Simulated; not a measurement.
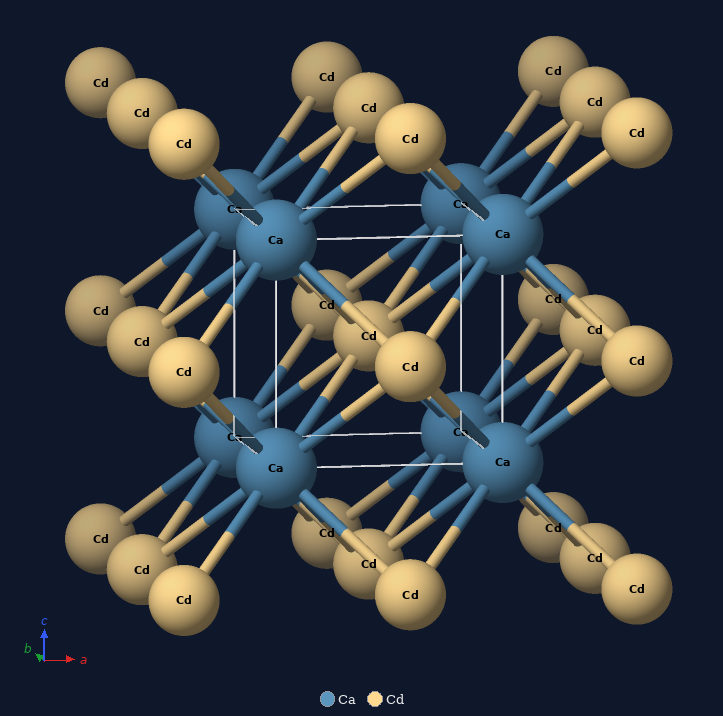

The figure gives a ball-and-stick picture of the atoms, viewed slightly off an axis. The parallelepiped is the conventional unit cell. Atoms of adjacent cells appear where they bond to atoms in the box.

CaCd, caesium chloride (CsCl, B2) type, space group Pm-3m (No. 221), a = 3.848 Å, b = 3.848 Å, c = 3.848 Å, α = 90.00°, β = 90.00°, γ = 90.00°. The model was built from a structure listed in the Materials Project. Earlier steps of the study may have refined or changed the cell and positions. It went into a calculation with the program.

This one geometry was computed with an electronic-structure code (DFT, plane waves, PAW) at four levels of theory: PBE, r2SCAN, PBEsol and PBE with spin-orbit coupling.

Q: Which level gives the highest pressure at this volume, and what does that say about its equilibrium volume?

A: Highest: PBE (0.0 GPa) and PBE with spin-orbit coupling (0.0 GPa), which points to the largest equilibrium volume. Lowest, with the smallest volume: PBEsol (-1.9 GPa). Levels within 0.5 GPa of each other can't be told apart.

Q: How does the band gap change with the level of theory?

A: All levels give a metal.

Q: Collect the results in a table.

A:
| level | cutoff (eV) | k-mesh of the run's cell | gap (eV) | pressure (GPa) |
| --- | --- | --- | --- | --- |
| PBE | 420 | 12×12×12 | metal | 0.0 |
| r2SCAN | 500 | 12×12×12 | metal | -0.8 |
| PBEsol | 420 | 12×12×12 | metal | -1.9 |
| PBE with spin-orbit coupling | 420 | 12×12×12 | metal | 0.0 |

Gaps are taken on the k-mesh, the band path or extra points of each run.

Wall-clock times with 2 atoms in the input: PBE single point, 21 s; PBEsol single point, 22 s; r2SCAN single point, 39 s; PBE single point with spin-orbit coupling, 52 s. They ran on one thread of Arm Neoverse V1. Launch command: `dft run input.yaml --threads 1 --pin off --max-ram 2560MiB --backend cpu --events-out ev --progress --plain --runs-dir out`. Each time covers all that its run computed. The hosts were shared with other jobs. The program was a development build.
